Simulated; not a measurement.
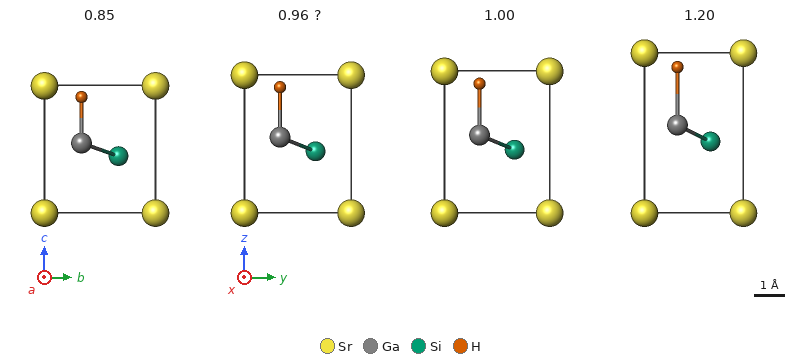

A scan of solid SrGaSiH (P3m1): the ratio of the cell's length along z to its lengths across, counted as 1 for the reference, is changed at fixed volume (a c/a path), with the atoms kept at their fractional coordinates. x, y and z are the Cartesian axes of the input. The picture is a ball-and-stick view of the cell of the calculation, repeated 2 × 1 × 1 with one cell outlined, seen along the a axis.

The calculation used DFT PBEsol, scalar-relativistic, plane waves, PAW. Settings: plane-wave cutoff 420 eV; k-point mesh 12 × 12 × 8; occupations gaussian; smearing width 0.03 eV; no spin polarisation. Energies (free energies at the smearing named) are counted from the relaxed crystal.

```tsv
axial ratio over its reference value	ΔE (meV/atom)
0.85	86.0
0.92	22.9
0.96	?
1.00	0.0
1.05	7.8
1.10	30.1
1.20	112.1
```

Q: Estimate the missing energy from the other rows, and compare with the calculation.

A: A straight line between the two neighbours gives 11.5 meV/atom. A cubic through the four nearest rows (0.85, 0.92, 1.00, 1.05) gives, with Lagrange weights, (−0.0686)(86.0) + (0.5440)(22.9) + (0.6600)(0.0) + (−0.1354)(7.8) = 5.5 meV/atom. The calculation gives 5.6 meV/atom, so the cubic is 0.1 meV/atom too low and the straight line 5.9 meV/atom too high, as the curve bends upwards here.

The whole profile:

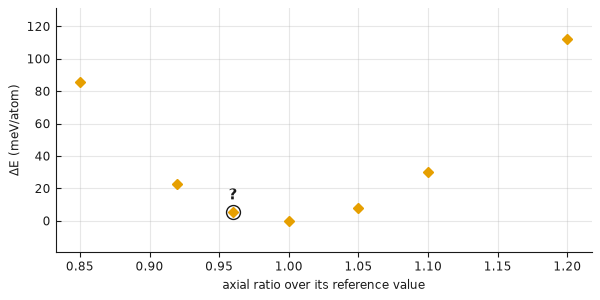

Timing: 7 of the runs behind this (PBEsol single point; inputs of 4 atoms) took 30 to 57 s of wall time each (median 43 s), on one thread of Intel Xeon at 2.5 GHz (Skylake/Cascade Lake). Launch command: `dft run input.yaml --threads 1 --pin off --max-ram 2560MiB --backend cpu --events-out ev --progress --plain --runs-dir out`. The hosts were shared with other jobs. The program was a development build.
